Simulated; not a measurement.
Input

```
crystal:
  lattice:
    - [0.0, 5.56652876, 5.56652876]
    - [5.56652876, 0.0, 5.56652876]
    - [5.56652876, 5.56652876, 0.0]
  atoms:
    - { symbol: Na, position: [0.5, 0.0, 0.0] }
    - { symbol: Na, position: [0.0, 0.5, 0.5] }
    - { symbol: Na, position: [0.0, 0.5, 0.0] }
    - { symbol: Na, position: [0.5, 0.0, 0.5] }
    - { symbol: Na, position: [0.0, 0.0, 0.5] }
    - { symbol: Na, position: [0.5, 0.5, 0.0] }
    - { symbol: Mg, position: [0.0, 0.0, 0.0] }
    - { symbol: Cl, position: [0.25, 0.25, 0.25] }
    - { symbol: Cl, position: [0.75, 0.75, 0.75] }
    - { symbol: Cl, position: [0.77268389, 0.22731611, 0.22731611] }
    - { symbol: Cl, position: [0.22731611, 0.77268389, 0.77268389] }
    - { symbol: Cl, position: [0.22731611, 0.77268389, 0.22731611] }
    - { symbol: Cl, position: [0.77268389, 0.22731611, 0.77268389] }
    - { symbol: Cl, position: [0.22731611, 0.22731611, 0.77268389] }
    - { symbol: Cl, position: [0.77268389, 0.77268389, 0.22731611] }
kpoints:
  mp_grid: { grid: [5, 5, 5] }
scf:
  occupations: { method: fermi_dirac, width: 0.02 }
hamiltonian:
  xc: r2scan
  pseudopotentials: { kind: paw }
output:
  forces: true
  stress: true
  populations: true
  efg:
    quadrupole_moments_barn: { Na: 0.104, Mg: 0.1994, Cl: -0.08112 }
    contact_densities: true
  write_density: true
  write_potential: true
  elf: true
  volumetric_format: npy
```

Command:

```sh
dft run input.yaml --threads 1 --pin off --max-ram 2560MiB --backend cpu --events-out ev --progress --plain --runs-dir out
```

Below, planes, directions and counts refer to the conventional cell (a = 11.13 Å, b = 11.13 Å, c = 11.13 Å, α = 90.00°, β = 90.00°, γ = 90.00°).

Space group Fm-3m; a cell that goes back to a database of computed crystals (as listed there, or changed since), not necessarily the ambient phase.

These are results of an electronic-structure code, DFT, r2SCAN, plane-wave PAW, default files, scalar-relativistic, not measurements.

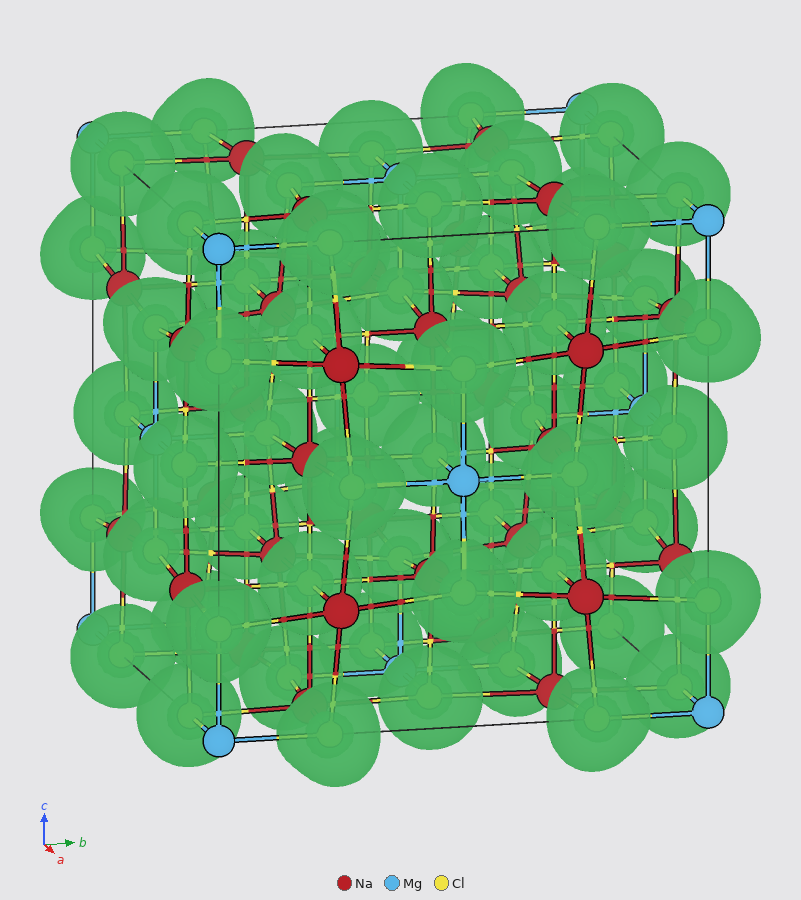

Na₆MgCl₈. Isosurface of the ELF at 0.8 (green), seen slightly off an axis. Only the valence region is drawn (cores and ρ < 0.01 e/Å³ removed). Sticks mark near contacts.

> Describe the localisation domains.

The ELF exceeds this value in 32 regions wrapped around Cl (the valence shell of each), counted in one cell of 60 atoms. Regions shared between cells count once. Along the contacts the grid gives the following. Mg–Cl (2.53 Å): the ELF peaks at about 0.90 in the valence shell of Cl, 0.9 Å from its nucleus, and falls to about 0.05 next to Mg: a closed-shell, largely ionic contact. Na–Cl (2.78 Å): the ELF peaks at about 0.85 in the valence shell of Cl, 0.8 Å from its nucleus, and falls to about 0 next to Na: an ionic contact with no shared pair.

> Does the calculation give a band gap?

It is gapped, with a Kohn–Sham gap of 6.1 eV at the computed k-points (the band edges may lie off the mesh, which would make the gap smaller).

Timing: the run behind this (15 atoms in its input) took 49 s (wall time) on one thread of Arm Neoverse V2. The host was shared with other jobs. The program was a development build.
